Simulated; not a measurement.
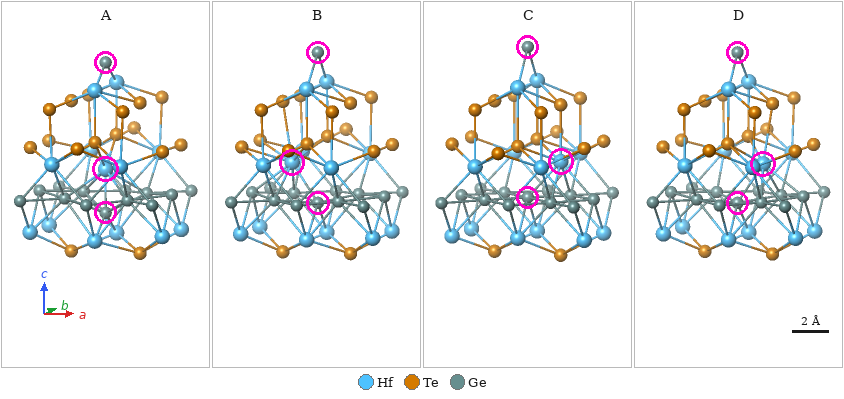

4 geometries from a converged minimum-energy path of a defect cell of composition Hf$_{7}$Ge$_{8}$Te$_{8}$ with a Hf vacancy (23 atoms in the cell), shuffled. The picture is a ball-and-stick view of the atoms within 6.2 Å of the middle of the path, seen slightly off an axis. The atoms that move most are ringed. Bonds to atoms that aren't drawn are left out.

Method: DFT, PAW plane waves, PBE. Set-up: plane-wave cutoff 420 eV; k-point mesh 2 × 2 × 2; cold smearing 0.15 eV; 5 movable images; climbing image; force threshold 0.05 eV/Å; iteration limit 40.

**One of them is the converged climbing image. Which?**

A. In order along the path, whose images run from 0 to 6: C (image 0, 0.00 eV), D (image 1, +0.96 eV), A (image 3, +3.69 eV), B (image 5, +0.94 eV). A Hf atom travels furthest, 3.93 Å from end to end, along −a, on a path that bends up to 0.50 Å away from the straight line. At the highest image its nearest neighbour (Ge) is 2.50 Å away, against 2.88 Å at the start, and the surrounding atoms stand up to 0.89 Å off the mean of their end positions.

Limits of the set-up: the k-point mesh may be coarse for a cell with partly filled bands; the periodic images lie only 7.9 Å apart, so the values are limited by the cell's size.

The run took 54 min on 4 threads of Arm Neoverse N1, on a shared host, peak memory 5.9 GiB.
